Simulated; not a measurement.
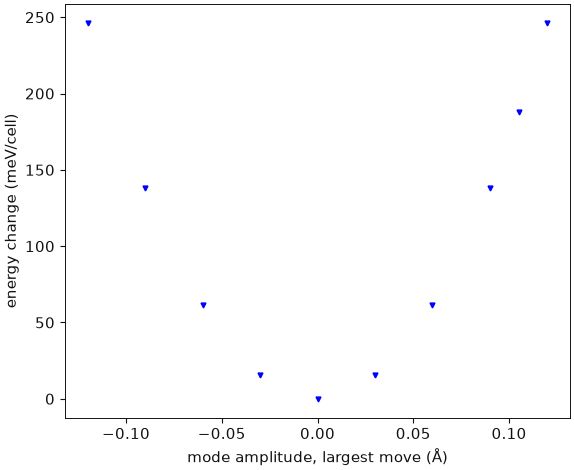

Figure. Energy change against mode amplitude for SiGe, space group P6_3mc (No. 186).

The points at mode amplitude −0.09, −0.03, 0.06 and 0.12 follow from computed ones by symmetry.

The energy rises on both sides of the starting structure, which is therefore a minimum along this path. The energy change is 246.3 meV/cell at mode amplitude −0.120 Å and 246.3 meV/cell at 0.120 Å; the lowest computed point is at mode amplitude 0.000 Å (0.0 meV/cell), in a single well. The harmonic force constant k (E = k x²/2 near the start) is 33.9 eV/Å². The phonon wavenumber is 372 cm⁻¹.

Calculation: a normal mode of the cell frozen into a crystal at growing amplitude, by plane-wave density functional theory with PAW datasets, free energies less that of the undisturbed cell; scalar-relativistic. Level: PBEsol, no spin polarisation.

- wave cutoff: 420 eV
- k mesh: 10×10×10
- occupations: Gaussian
- smearing width: 0.03 eV
- k shift: (0, 0, 0) (mesh steps)
- start: relaxed

The given structure:
```
CELL_PARAMETERS angstrom
-3.90060 0.00000 0.00000
0.00000 6.75603 0.00000
1.95030 -3.37802 -6.44339
ATOMIC_POSITIONS crystal
Si 0.06273 0.72939 0.12545
Si 0.56273 0.22939 0.12545
Si 0.81273 0.14606 0.62545
Si 0.31273 0.64606 0.62545
Ge 0.24977 0.91644 0.49955
Ge 0.74977 0.41644 0.49955
Ge 0.99977 0.33311 0.99955
Ge 0.49977 0.83311 0.99955
```

Displacement pattern for amplitude 1 (x, y, z for each atom, in the order of the cell):
```tsv
atom	x	y	z
Si1	0.00	0.67	-0.74
Si2	0.00	-0.67	0.74
Si3	0.00	-0.10	0.00
Si4	0.00	0.10	0.00
Ge5	0.00	-0.04	0.19
Ge6	0.00	0.04	-0.19
Ge7	0.00	-0.16	0.07
Ge8	0.00	0.16	-0.07
```

Run times: 6 of the runs behind this (PBEsol single point; inputs of 8 atoms) took 79 s to 2.2 min of wall time each (median 1.7 min), on 2 threads of Intel Xeon at 2.7 GHz. Launch command: `dft run input.yaml --threads 2 --pin off --max-ram 5120MiB --backend cpu --events-out ev --progress --plain --runs-dir out`. The hosts were shared with other jobs. The program was a development build.
